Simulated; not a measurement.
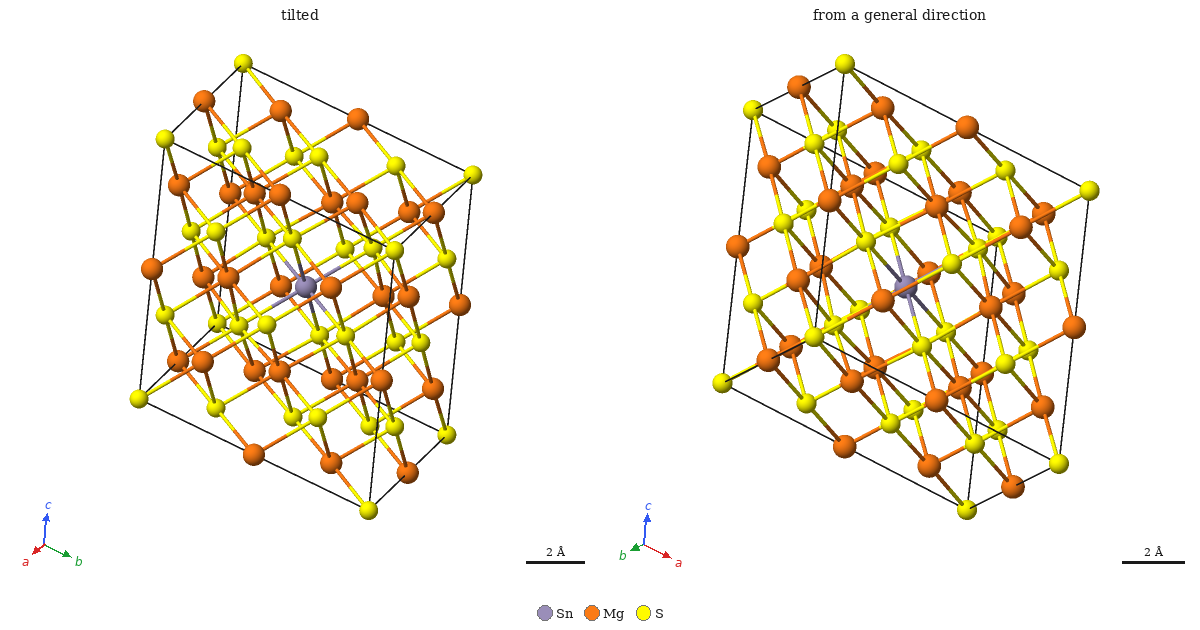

The structure above is drawn in ball-and-stick style and viewed slightly off an axis and from a general direction. Thin lines show the supercell, with boundary atoms drawn in all their periodic places. The host is MgS, in a cell of 32 sites, and the cell is neutral.

**Where does the cell differ from the host, and how?**

Tin on a magnesium site (a substitutional impurity). It is bonded to six S in an octahedral arrangement at about 2.7 Å.

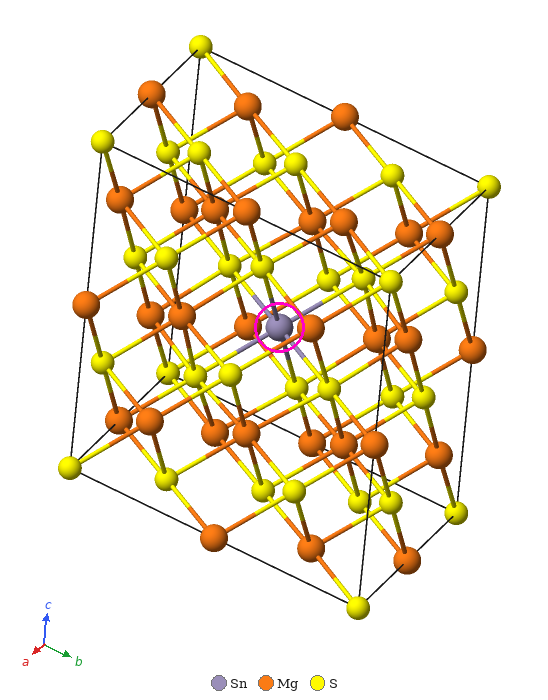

The same cell with a ring at the defect's site.

The atoms were relaxed in the host's cell with DFT PBE, scalar-relativistic, plane waves, PAW.

Time and hardware: the PBE relaxation behind this (32 atoms in its input) needed 23 s on 4 threads of Arm Neoverse V1, with a peak memory of 1.2 GiB. The machine was shared, so the time is rough. The program was a development build.
